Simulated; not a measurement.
## Run report: Al$_{15}$As$_{16}$ (charge −3), single-point calculation (part 2 of 2)

The same run, continued: Al$_{15}$As$_{16}$ (defect cell, 31 atoms in the cell, total charge −3); DFT, PBEsol, dispersion d3bjatm, plane waves, PAW, spin-polarised; cutoff 250.3 eV, 2×2×2 k-mesh, Gaussian smearing of 0.01 eV, collinear spins. The structure derives from a Materials Project entry. The settings are looser than a standard set-up, so the numbers are not reference values.

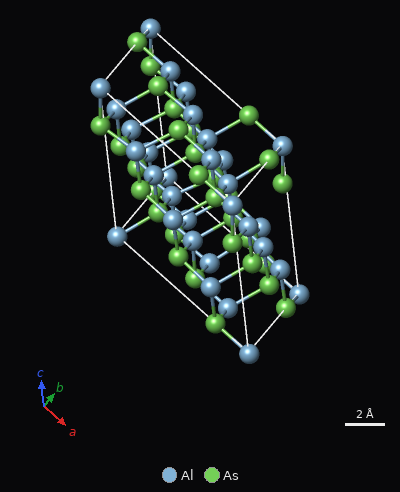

**Figure 1.** The structure (ball-and-stick view of the cell of the calculation, seen slightly off an axis).

### Output, continued
```
--- Forces (eV/Å), atoms counted from 1 ---
  atom   1  Al     0.00500643    -0.02087258     0.02087258
  atom   2  Al     0.02087258    -0.00500643     0.02087258
  atom   3  Al    -0.00000000     0.00000000    -0.00000000
  atom   4  Al    -0.02087258     0.02087258     0.00500643
  atom   5  Al    -0.00000000     0.00000000     0.00000000
  atom   6  Al     0.00500643     0.02087258    -0.02087258
  atom   7  Al    -0.02087258     0.00500643     0.02087258
  atom   8  Al    -0.00500643     0.02087258     0.02087258
  atom   9  Al    -0.02087258    -0.00500643    -0.02087258
  atom  10  Al     0.02087258     0.02087258    -0.00500643
  atom  11  Al    -0.00000000     0.00000000    -0.00000000
  atom  12  Al    -0.02087258    -0.02087258    -0.00500643
  atom  13  Al    -0.00500643    -0.02087258    -0.02087258
  atom  14  Al     0.02087258     0.00500643    -0.02087258
  atom  15  Al     0.02087258    -0.02087258     0.00500643
  atom  16  As    -0.03336340     0.03336340     0.03336340
  atom  17  As    -0.01575918    -0.01575918     0.02243488
  atom  18  As     0.01575918     0.01575918     0.02243488
  atom  19  As     0.02243488     0.01575918     0.01575918
  atom  20  As     0.01575918    -0.01575918    -0.02243488
  atom  21  As    -0.01575918    -0.02243488     0.01575918
  atom  22  As    -0.01575918     0.02243488    -0.01575918
  atom  23  As     0.01575918    -0.02243488    -0.01575918
  atom  24  As     0.02243488    -0.01575918    -0.01575918
  atom  25  As    -0.02243488     0.01575918    -0.01575918
  atom  26  As     0.01575918     0.02243488     0.01575918
  atom  27  As    -0.01575918     0.01575918    -0.02243488
  atom  28  As    -0.02243488    -0.01575918     0.01575918
  atom  29  As    -0.03336340    -0.03336340    -0.03336340
  atom  30  As     0.03336340     0.03336340    -0.03336340
  atom  31  As     0.03336340    -0.03336340     0.03336340
  max |Σ_I F_I| component: 7.63e-17 eV/Å
--- Band table (eV) ---
  k-point 0 ↑: bands = ["-29.7690", "-29.7683", "-29.7683", "-29.7683", "-29.7675", "-29.7672", "-29.7672", "-29.7672", "-29.7669", "-29.7669", "-29.7669", "-29.7649", "-29.7649", "-29.7649", "-29.7647", "-29.7647", "-29.7633", "-29.7633", "-29.7633", "-29.7616", "-29.7616", "-29.7616", "-29.7607", "-29.7607", "-29.7606", "-29.7597", "-29.7597", "-29.7597", "-29.7594", "-29.7594", "-29.7594", "-29.7580", "-29.7580", "-29.7580", "-29.7575", "-29.7575", "-29.7548", "-29.7548", "-29.7548", "-29.7539",
      "-29.7538", "-29.7538", "-29.7522", "-29.7522", "-29.7522", "-29.7515", "-29.7513", "-29.7513", "-29.7513", "-29.7500", "-29.7500", "-29.7500", "-29.7491", "-29.7491", "-29.7464", "-29.7464", "-29.7464", "-29.7447", "-29.7447", "-29.7447", "-29.1899", "-29.1899", "-29.1899", "-29.1884", "-29.1884", "-29.1884", "-29.1867", "-29.1867", "-29.1616", "-29.1616", "-29.1616", "-29.1560", "-29.1560", "-29.1560", "-29.1556", "-29.1556", "-29.1451", "-29.1451", "-29.1451", "-29.1431",
      "-5.5242", "-5.5242", "-5.5242", "-5.2885", "-4.5704", "-4.5704", "-4.5704", "-4.5685", "-4.5685", "-4.5500", "-4.5500", "-4.5500", "-4.1112", "-4.0484", "-4.0484", "-4.0484", "0.6204", "0.6204", "0.6204", "0.6929", "0.6929", "0.6945", "0.6945", "0.6945", "0.7412", "0.7412", "0.7412", "1.6802", "2.3166", "2.3166", "2.3166", "2.7238", "2.9754", "2.9754", "2.9754", "2.9944", "2.9944", "3.0181", "3.0181", "3.0181",
      "3.1998", "3.1998", "3.1998", "3.9923", "4.0246", "4.0246", "4.0246", "4.0944", "4.1077", "4.1077", "4.1892", "4.1892", "4.1892", "4.6349", "4.6349", "4.6349", "5.1927", "5.1927", "5.1927", "5.2367", "5.2367", "5.8508", "5.8508", "5.8508", "7.9711", "7.9711", "7.9711", "8.0067", "8.0067", "8.0405", "8.0405", "8.0405", "8.1025", "8.1025", "8.1025", "8.1570", "8.3531", "8.3531", "8.3531", "8.7282",
      "10.4015", "10.4015", "10.4015", "10.4114", "10.4114", "10.5117", "10.5117", "10.5117", "10.5684", "10.5684", "10.5684", "10.6984", "10.6984", "10.6984", "10.7173", "10.7173"]
  k-point 1 ↑: bands = ["-29.7788", "-29.7758", "-29.7742", "-29.7742", "-29.7732", "-29.7724", "-29.7722", "-29.7722", "-29.7715", "-29.7710", "-29.7710", "-29.7706", "-29.7706", "-29.7691", "-29.7691", "-29.7689", "-29.7687", "-29.7676", "-29.7669", "-29.7669", "-29.7665", "-29.7665", "-29.7663", "-29.7656", "-29.7652", "-29.7649", "-29.7649", "-29.7641", "-29.7637", "-29.7633", "-29.7624", "-29.7624", "-29.7621", "-29.7615", "-29.7612", "-29.7612", "-29.7601", "-29.7601", "-29.7592", "-29.7584",
      "-29.7584", "-29.7581", "-29.7568", "-29.7565", "-29.7561", "-29.7552", "-29.7552", "-29.7543", "-29.7536", "-29.7530", "-29.7530", "-29.7529", "-29.7519", "-29.7516", "-29.7516", "-29.7513", "-29.7509", "-29.7509", "-29.7502", "-29.7496", "-29.1961", "-29.1961", "-29.1950", "-29.1937", "-29.1937", "-29.1924", "-29.1910", "-29.1905", "-29.1639", "-29.1639", "-29.1636", "-29.1622", "-29.1619", "-29.1609", "-29.1609", "-29.1583", "-29.1529", "-29.1502", "-29.1502", "-29.1463",
      "-5.8289", "-5.2385", "-5.1441", "-5.1441", "-5.0811", "-4.7587", "-4.7295", "-4.7295", "-4.6899", "-4.4289", "-4.3555", "-4.3555", "-4.2780", "-3.9870", "-3.9288", "-3.9288", "0.4356", "0.4770", "0.5829", "0.5936", "0.5936", "0.6046", "0.6831", "0.7719", "0.7719", "0.9220", "1.4615", "1.8829", "1.9364", "1.9364", "2.3829", "2.4162", "2.4693", "2.4693", "2.9479", "3.0403", "3.2459", "3.2459", "3.2908", "3.7007",
      "3.7007", "3.7302", "3.7771", "3.8097", "3.8097", "3.8804", "3.8881", "3.9017", "3.9017", "3.9654", "4.1685", "4.1685", "4.4143", "4.6200", "4.6310", "4.7829", "4.7829", "4.8651", "4.9471", "5.0604", "5.0604", "5.4115", "5.7434", "5.7434", "7.3662", "8.0691", "8.0691", "8.2079", "8.4597", "8.4597", "8.4728", "8.6452", "8.8151", "8.8707", "9.0040", "9.0203", "9.1186", "9.1288", "9.1288", "9.2302",
      "9.3025", "9.3049", "9.3049", "9.5321", "9.5599", "9.7608", "9.7608", "10.1286", "10.1788", "10.1788", "10.2515", "10.4468", "10.6295", "10.6295", "10.6527", "10.7197"]
  k-point 0 ↓: bands = ["-29.7690", "-29.7683", "-29.7683", "-29.7683", "-29.7675", "-29.7672", "-29.7672", "-29.7672", "-29.7669", "-29.7669", "-29.7669", "-29.7649", "-29.7649", "-29.7649", "-29.7647", "-29.7647", "-29.7633", "-29.7633", "-29.7633", "-29.7616", "-29.7616", "-29.7616", "-29.7607", "-29.7607", "-29.7606", "-29.7597", "-29.7597", "-29.7597", "-29.7594", "-29.7594", "-29.7594", "-29.7580", "-29.7580", "-29.7580", "-29.7575", "-29.7575", "-29.7548", "-29.7548", "-29.7548", "-29.7539",
      "-29.7538", "-29.7538", "-29.7522", "-29.7522", "-29.7522", "-29.7515", "-29.7513", "-29.7513", "-29.7513", "-29.7500", "-29.7500", "-29.7500", "-29.7491", "-29.7491", "-29.7464", "-29.7464", "-29.7464", "-29.7447", "-29.7447", "-29.7447", "-29.1899", "-29.1899", "-29.1899", "-29.1884", "-29.1884", "-29.1884", "-29.1867", "-29.1867", "-29.1616", "-29.1616", "-29.1616", "-29.1560", "-29.1560", "-29.1560", "-29.1556", "-29.1556", "-29.1451", "-29.1451", "-29.1451", "-29.1431",
      "-5.5242", "-5.5242", "-5.5242", "-5.2885", "-4.5704", "-4.5704", "-4.5704", "-4.5685", "-4.5685", "-4.5500", "-4.5500", "-4.5500", "-4.1112", "-4.0484", "-4.0484", "-4.0484", "0.6204", "0.6204", "0.6204", "0.6929", "0.6929", "0.6945", "0.6945", "0.6945", "0.7412", "0.7412", "0.7412", "1.6802", "2.3166", "2.3166", "2.3166", "2.7238", "2.9754", "2.9754", "2.9754", "2.9944", "2.9944", "3.0181", "3.0181", "3.0181",
      "3.1998", "3.1998", "3.1998", "3.9923", "4.0246", "4.0246", "4.0246", "4.0944", "4.1077", "4.1077", "4.1892", "4.1892", "4.1892", "4.6349", "4.6349", "4.6349", "5.1927", "5.1927", "5.1927", "5.2367", "5.2367", "5.8508", "5.8508", "5.8508", "7.9711", "7.9711", "7.9711", "8.0067", "8.0067", "8.0405", "8.0405", "8.0405", "8.1025", "8.1025", "8.1025", "8.1570", "8.3531", "8.3531", "8.3531", "8.7282",
      "10.4015", "10.4015", "10.4015", "10.4114", "10.4114", "10.5117", "10.5117", "10.5117", "10.5684", "10.5684", "10.5684", "10.6984", "10.6984", "10.6984", "10.7173", "10.7173"]
  k-point 1 ↓: bands = ["-29.7788", "-29.7758", "-29.7742", "-29.7742", "-29.7732", "-29.7724", "-29.7722", "-29.7722", "-29.7715", "-29.7710", "-29.7710", "-29.7706", "-29.7706", "-29.7691", "-29.7691", "-29.7689", "-29.7687", "-29.7676", "-29.7669", "-29.7669", "-29.7665", "-29.7665", "-29.7663", "-29.7656", "-29.7652", "-29.7649", "-29.7649", "-29.7641", "-29.7637", "-29.7633", "-29.7624", "-29.7624", "-29.7621", "-29.7615", "-29.7612", "-29.7612", "-29.7602", "-29.7601", "-29.7592", "-29.7584",
      "-29.7584", "-29.7581", "-29.7568", "-29.7565", "-29.7561", "-29.7552", "-29.7552", "-29.7543", "-29.7536", "-29.7530", "-29.7530", "-29.7529", "-29.7519", "-29.7516", "-29.7516", "-29.7513", "-29.7509", "-29.7509", "-29.7502", "-29.7496", "-29.1961", "-29.1961", "-29.1950", "-29.1937", "-29.1937", "-29.1924", "-29.1910", "-29.1905", "-29.1640", "-29.1640", "-29.1636", "-29.1622", "-29.1619", "-29.1609", "-29.1609", "-29.1583", "-29.1529", "-29.1502", "-29.1502", "-29.1463",
      "-5.8289", "-5.2385", "-5.1441", "-5.1441", "-5.0811", "-4.7587", "-4.7295", "-4.7295", "-4.6899", "-4.4289", "-4.3555", "-4.3555", "-4.2780", "-3.9870", "-3.9288", "-3.9288", "0.4356", "0.4770", "0.5829", "0.5936", "0.5936", "0.6046", "0.6831", "0.7719", "0.7719", "0.9221", "1.4615", "1.8829", "1.9364", "1.9364", "2.3829", "2.4162", "2.4693", "2.4693", "2.9479", "3.0403", "3.2459", "3.2459", "3.2908", "3.7007",
      "3.7007", "3.7302", "3.7771", "3.8097", "3.8097", "3.8804", "3.8881", "3.9017", "3.9017", "3.9654", "4.1685", "4.1685", "4.4143", "4.6200", "4.6310", "4.7829", "4.7829", "4.8651", "4.9471", "5.0604", "5.0604", "5.4115", "5.7434", "5.7434", "7.3662", "8.0692", "8.0692", "8.2079", "8.4597", "8.4597", "8.4728", "8.6452", "8.8151", "8.8707", "9.0040", "9.0203", "9.1186", "9.1288", "9.1288", "9.2302",
      "9.3025", "9.3049", "9.3049", "9.5321", "9.5599", "9.7608", "9.7608", "10.1286", "10.1788", "10.1788", "10.2516", "10.4468", "10.6295", "10.6295", "10.6527", "10.7197"]
```

### Summary

- outcome: converged
- electrons treated: 288
- free energy: −84864.8231 eV
- Fermi energy: 6.609 eV
- gap on the k-point mesh: 1.52 eV
- net moment of the cell: 0.00 μB
- integrated absolute moment: 0.00 μB
- largest force (length of the vector): 0.058 eV/Å
- hardware: 4 threads of Arm Neoverse V1, 24 GiB of memory available, shared host
- wall time: 19 s (CPU time 73 s)
- peak memory: 1.4 GiB

Settings noted for this run: basis.ecutwfc set to 18.4 Ry (from 420); hamiltonian.dispersion set to d3bjatm; hamiltonian.xc set to pbesol (from pbe). These settings are looser than, or depart from, a standard set-up, so the numbers are not reference values for this system. Warnings of the run: the cutoff is below the recommended one; starting moments were lost or changed.
